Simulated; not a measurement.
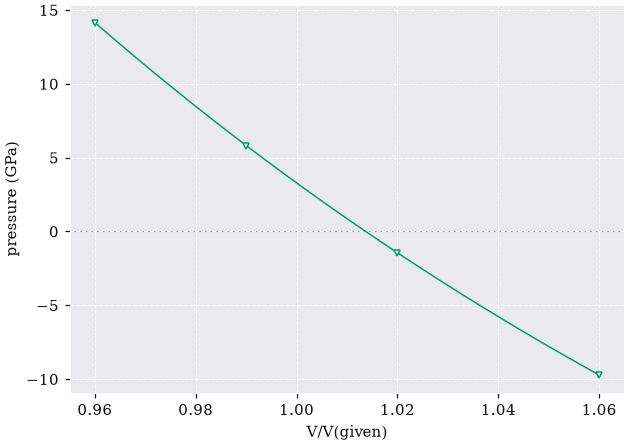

Plotted: pressure against V/V(given).

Computed with an electronic-structure code: periodic Kohn-Sham DFT of a crystal at fixed atoms, scaled to the stated factor times the given cell; pressure positive in compression, energy less spherical unpolarised free atoms. Level: PBE.

Q: For which of these solids was it computed?
A. BN, P6_3/mmc (No. 194), 9.0 Å³/atom
B. ZnSe, F-43m (No. 216), 22.8 Å³/atom
C. MgF₂, P4_2/mnm (No. 136), 10.7 Å³/atom

A: A, BN: pressure from −9.7 GPa to 14.2 GPa. The others give: ZnSe, pressure from −1.284 GPa to 6.785 GPa; MgF₂, pressure from 0.0 GPa to 11.5 GPa.

For BN, limits of the calculation: the atomic fractions, and in a volume scan the shape, are frozen while scaling, which makes layered, chain and framework solids too stiff.

For MgF₂, limits of the calculation: the volumes run don't bracket the minimum of the energy, so any equilibrium value is extrapolated; the atomic fractions, and in a volume scan the shape, are frozen while scaling, which makes layered, chain and framework solids too stiff.

Timing: 16 timed runs behind this (inputs of 2 to 6 atoms) took 1.6 to 7.5 s of wall time each (median 3.7 s), on 1 to 2 threads of Arm Neoverse V1 or Intel Xeon Platinum 8375C (Ice Lake). The hosts were shared, so the times are rough. The program was a development build.
